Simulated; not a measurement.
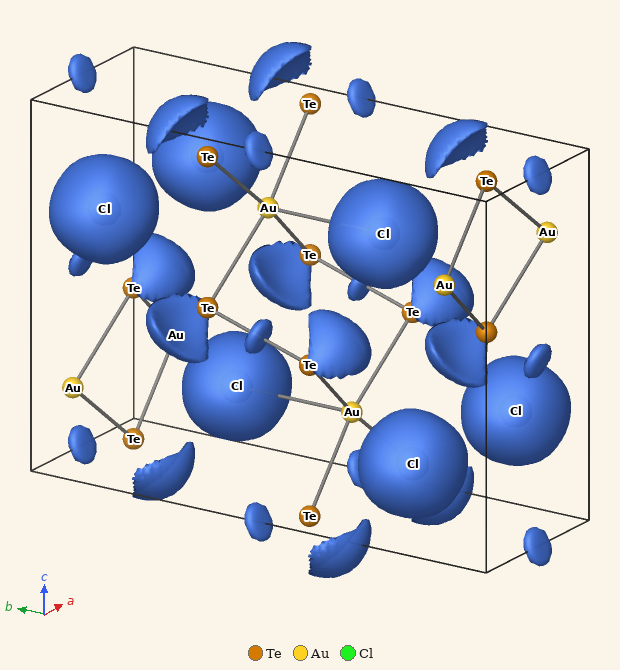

Figure. Te2AuCl. Isosurface of the ELF at 0.65 (blue), seen at an oblique angle. Core shells and regions of very low density are left out. Sticks mark near contacts.

Space group Cmcm.

All numbers below come from DFT PBE+D3(BJ), scalar-relativistic, plane waves, PAW.

**Identify the bonds, lone pairs and shells in this picture.**

The surface consists of four regions between bonded Te–Te atoms, eight lobes on Te, pointing away from the bonds (lone pairs) and four regions wrapped around Cl (the valence shell of each), counted in one cell of 16 atoms. Regions shared between cells count once.

Values along the shortest contacts:
Te–Au (2.70 Å): the ELF is about 0.50 at the midpoint. Te–Te (2.80 Å): the ELF peaks at about 0.70 between the atoms.

**Metal or insulator at this level of theory?**

It has no gap at the Fermi level in this calculation.

The PBE+D3(BJ) cell relaxation behind this (8 atoms in its input) needed 4.2 min of wall time on 2 threads of Arm Neoverse V1, with a peak memory of 0.99 GiB. The host was shared with other jobs. The program was a development build.
